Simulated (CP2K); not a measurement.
```
CELL_PARAMETERS angstrom
3.14508 1.81581 -2.56795
0.00000 3.63163 2.56795
3.14508 -1.81581 2.56795
ATOMIC_POSITIONS crystal
Mn 0.00000 0.00000 0.00000
Mn 0.00000 0.50000 0.50000
Mn 0.50000 0.50000 0.00000
Mn 0.50000 0.00000 0.50000
O 0.00000 0.50000 0.00000
O 0.00000 0.00000 0.50000
O 0.50000 0.00000 0.00000
O 0.50000 0.50000 0.50000
```

Space group Fm-3m; a cell that goes back to a database of computed crystals (as listed there, or changed since), not necessarily the ambient phase; computed pressure about 5 GPa in this cell; spin-polarised.

These are results of Kohn-Sham DFT of a periodic cell, PBE, GTH-PBE with UZH-DZVP basis (short-range sets on d metals) (CP2K), not measurements.

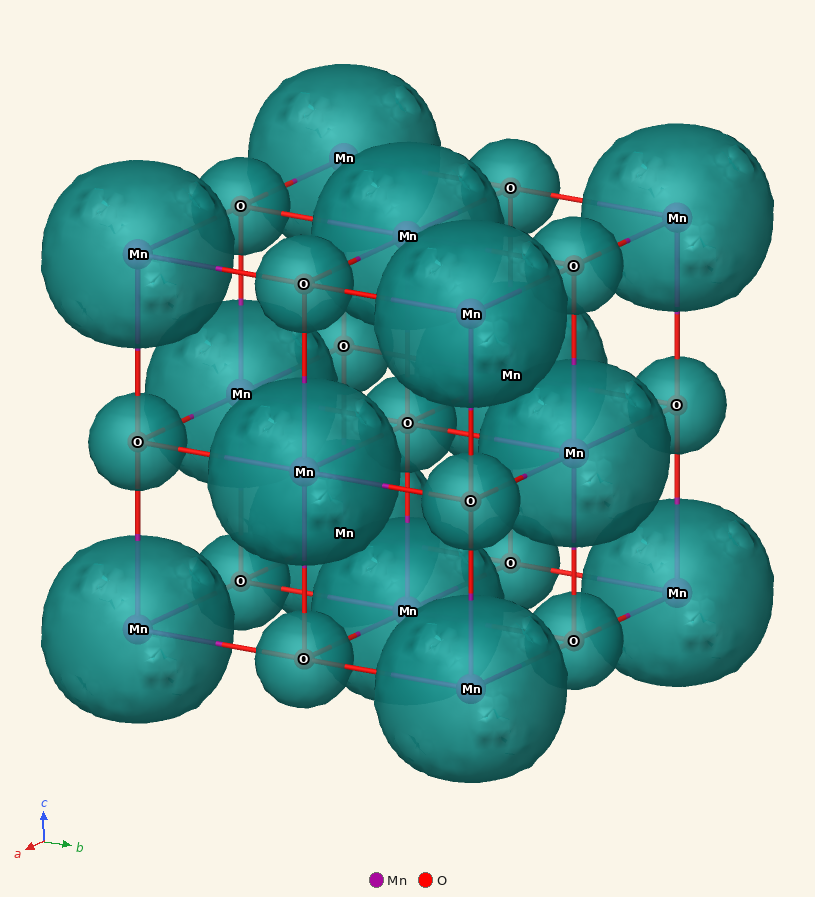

MnO. Isosurface of the spin density (up minus down) at +0.1 e/Å³ (teal), seen at an oblique angle. Sticks mark near contacts.

In a pseudopotential calculation such maps are meaningful between the atoms, not at the nuclei.

> Which atoms carry the moments, and with what signs?

The largest spin moments sit on Mn: +4.9 μB (×4) in one cell of 8 atoms, with smaller moments on other sites: O (up to +0.11 μB): parallel main moments, as they must be, since the calculation's own cell holds one magnetic site. The cell of the calculation (2 atoms) carries 5.0 μB of net spin moment.

The PBE single point behind this (2 atoms in its input) took 52 s on one thread of Intel Xeon 6975P-C (Granite Rapids). Command: `OMP_NUM_THREADS=1 cp2k.psmp -i mno_scf.inp -o mno_scf.out`. The host was shared with other jobs, which can slow a run.
